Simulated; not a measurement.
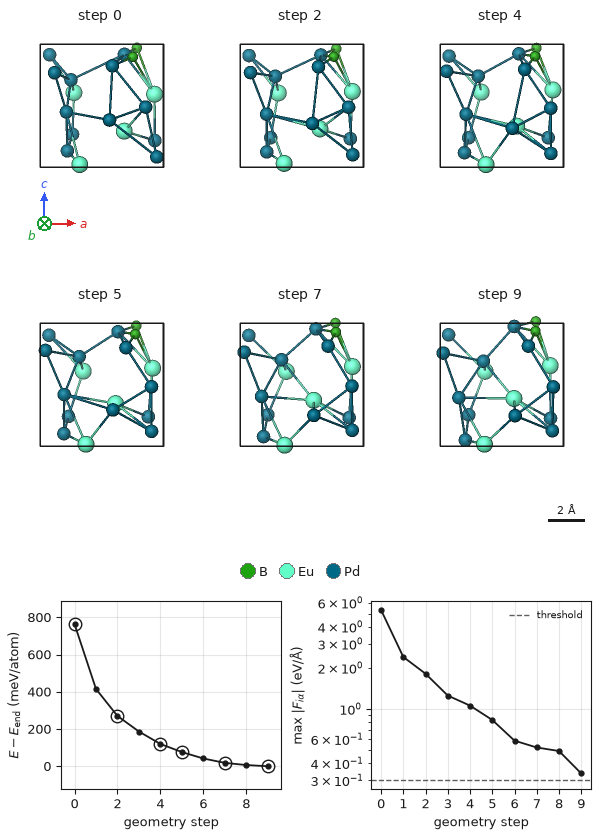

Frames of a relaxation of an amorphous cell of composition Eu₂BPd₆ (coarse preliminary run), marked on the history of the run. Style: ball-and-stick. Shown: the cell of the calculation, along the b axis.

All numbers below come from DFT PBE, scalar-relativistic, plane waves, PAW. (plane-wave cutoff 420 eV; k-point mesh 1 × 1 × 1; occupations gaussian; smearing width 0.1 eV; collinear spin; atoms relaxed in a fixed cell; force threshold 0.3 eV/Å; at most 10 steps)

### What happens along the run?

The relaxation stopped without meeting its thresholds, so the last structure isn't shown to be converged. It used up its limit of 10 steps. The atom that moves furthest is an Eu atom (1.05 Å along [−1 −1 1]). Largest moves by element: Eu 1.05 Å, Pd 1.04 Å, B 0.52 Å. The cell doesn't change. Some distances before and after: Eu–Pd 4.237 → 2.902 Å, B–Pd 3.396 → 2.063 Å, Pd–Pd 3.791 → 2.647 Å, Pd–Pd 3.812 → 2.819 Å. New near contacts form, among them: B–Pd (3.40 → 2.06 Å), Eu–Pd (3.38 → 2.77 Å), Eu–Pd (3.64 → 2.82 Å), Eu–Pd (4.24 → 2.90 Å). Near contacts open, among them: Eu–Pd (2.72 → 3.55 Å), Pd–Pd (2.67 → 3.55 Å). Among the angles between lasting bonds that change: Pd–Pd–Pd 117.8° → 164.3°, Eu–Pd–Pd 125.7° → 87.0°, Pd–Pd–Pd 155.3° → 119.8°. After 9 geometry steps the energy has fallen by 763 meV per atom. The largest force component goes from 5.3 to 0.34 eV/Å. From step 0 to 2: a Pd atom moves most (0.37 Å), energy −493 meV per atom. From step 2 to 4: a Pd atom moves most (0.38 Å), energy −150 meV per atom. From step 4 to 5: a Pd atom moves most (0.20 Å), energy −43.5 meV per atom. From step 5 to 7: a Pd atom moves most (0.34 Å), energy −58.1 meV per atom. From step 7 to 9: a Pd atom moves most (0.31 Å), energy −18.1 meV per atom.

Limits of the set-up: the periodic images lie only 6.9 Å apart, so the values are limited by the cell's size; 4f states are treated without a Hubbard U.

Time and hardware: the PBE relaxation behind this (18 atoms in its input) lasted 47 s of wall time on 8 threads of Arm Neoverse V2, with a peak memory of 0.72 GiB. Command: `dft run input.yaml --threads 8 --pin off --max-ram 14336MiB --backend cpu --events-out ev --progress --plain --runs-dir out`. The host was shared with other jobs. The program was a development build.
